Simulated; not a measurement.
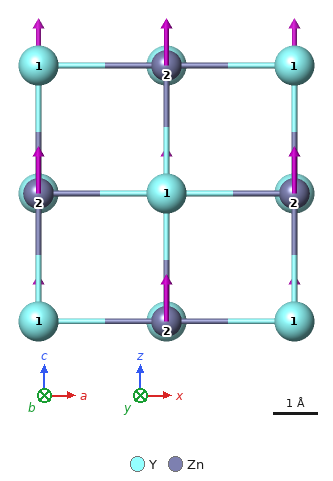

Solid YZn (Fm-3m): the whole Zn sublattice is shifted rigidly, along Cartesian [0 0 1], all else fixed. The picture shows the reference cell. The purple arrows give the direction of positive displacement. Style: ball-and-stick. Shown: the conventional cell (4 times the calculation's cell), along the b axis. Lengths and directions refer to the drawn axes.

Level of theory: DFT PBEsol, scalar-relativistic, plane waves, PAW. Set-up: plane-wave cutoff 420 eV; k-point mesh 14 × 14 × 14; occupations gaussian; smearing width 0.15 eV; no spin polarisation. Energies (free energies at the smearing named) are counted from the cell as listed in its source, which wasn't relaxed.

Input file:
```yaml
crystal:
  lattice:
    - [0.0, 2.962987, 2.962987]
    - [2.962987, 0.0, 2.962987]
    - [2.962987, 2.962987, 0.0]
  atoms:
    - { symbol: "Y", position: [0.0, 0.0, 0.0] }
    - { symbol: Zn, position: [0.5, 0.5, 0.5] }
basis:
  ecutwfc: 420
kpoints:
  mp_grid: { grid: [14, 14, 14] }
hamiltonian:
  xc: pbesol
scf:
  occupations: { method: gaussian, width: 0.15 }
output:
  forces: true
  stress: true
  eigenvalues: true
```

Q: Give the energy at each point (the displacement: −0.1000, −0.0750, −0.0500, −0.0250, 0.0000, 0.0250, 0.0500, 0.0625, 0.0750, 0.0875, 0.1000 Å).

A:
```tsv
displacement (Å)	energy change (meV/cell)
−0.1000	14.7
−0.0750	8.2
−0.0500	3.6
−0.0250	0.9
0.0000	0.0
0.0250	0.9
0.0500	3.6
0.0625	5.7
0.0750	8.2
0.0875	11.2
0.1000	14.7
```

Points that are alike by symmetry were computed once.

The lowest computed point lies at the displacement 0.00 Å (0.0 meV/cell). The curvature at zero is about 2.9 eV/Å² per cell. The well is symmetric. At the highest point the shortest interatomic distance is 2.86 Å, against 2.96 Å in the reference. The distortion takes the space group from Fm-3m to I4mm.

As a plot (hollow markers are points alike by symmetry):

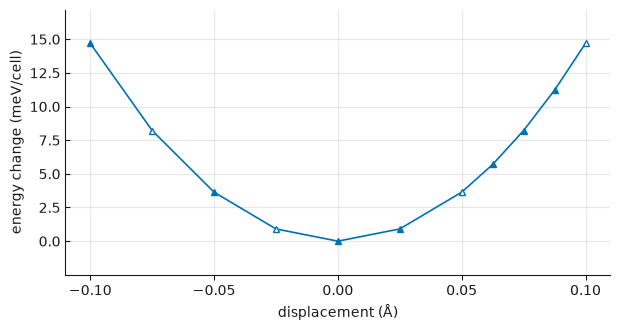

Cost: 7 of the runs behind this (PBEsol single point; inputs of 2 atoms) took 3.7 to 13 s of wall time each (median 12 s), on one thread (processor not recorded). The program was a development build.
